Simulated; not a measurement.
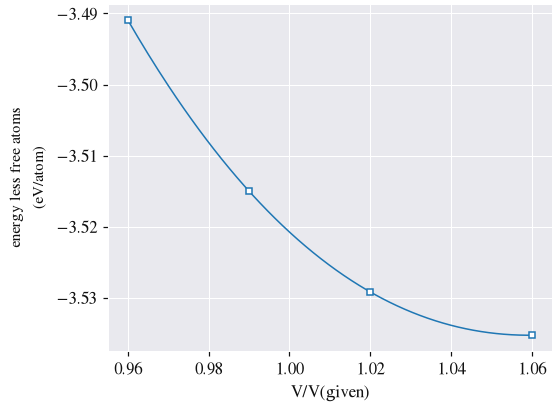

Plotted: energy less free atoms against V/V(given) for InSe, space group R3m (No. 160).

Structure:
```cif
data_structure
_symmetry_space_group_name_H-M 'P 1'
_symmetry_Int_Tables_number 1
_cell_length_a 8.6314
_cell_length_b 8.6314
_cell_length_c 8.6314
_cell_angle_alpha 26.796
_cell_angle_beta 26.796
_cell_angle_gamma 26.796
_cell_volume 115.24
loop_
_atom_site_label
_atom_site_type_symbol
_atom_site_fract_x
_atom_site_fract_y
_atom_site_fract_z
_atom_site_occupancy
In1 In 0.00000 0.00000 0.00000 1
In2 In 0.11220 0.11220 0.11220 1
Se1 Se 0.61550 0.61550 0.61550 1
Se2 Se 0.83000 0.83000 0.83000 1
```

Calculation: periodic Kohn-Sham DFT of a crystal at fixed atoms, scaled to the stated factor times the given cell; pressure positive in compression, energy less spherical unpolarised free atoms. Level: PBE.

| setting | value |
| --- | --- |
| method | all-electron LAPW |
| relativity | scalar |
| k mesh | 7×7×7 |
| occupations | Fermi–Dirac |
| smearing width | 0.01 eV |
| basis error target | 1 (meV/atom) |
| nucleus | Gaussian |

V(given) is 28.81 Å³/atom.

From this curve and the settings, what does the calculation give for the pressure at the same points?

The pressure falls from 5.484 GPa at V/V(given) 0.96 to −0.041 GPa at 1.06.

```json
{"V/V(given)": "0.96", "pressure (GPa)": "5.484"}
{"V/V(given)": "0.99", "pressure (GPa)": "3.500"}
{"V/V(given)": "1.02", "pressure (GPa)": "1.816"}
{"V/V(given)": "1.06", "pressure (GPa)": "-0.041"}
```

Caveats: small gap, it may come from the mesh; shape and atomic fractions are frozen while scaling, which makes layered, chain and framework solids too stiff.

Run times: 4 timed runs behind this (inputs of 4 atoms) needed 86 to 90 s of wall time each, on one thread of Intel Xeon Platinum 8488C (Sapphire Rapids). Launch command: `dft run input.yaml --threads 1 --pin off --max-ram 4096MiB --backend cpu --events-out ev --progress --plain --runs-dir out`. The hosts were shared, so the times are rough. The program was a development build.
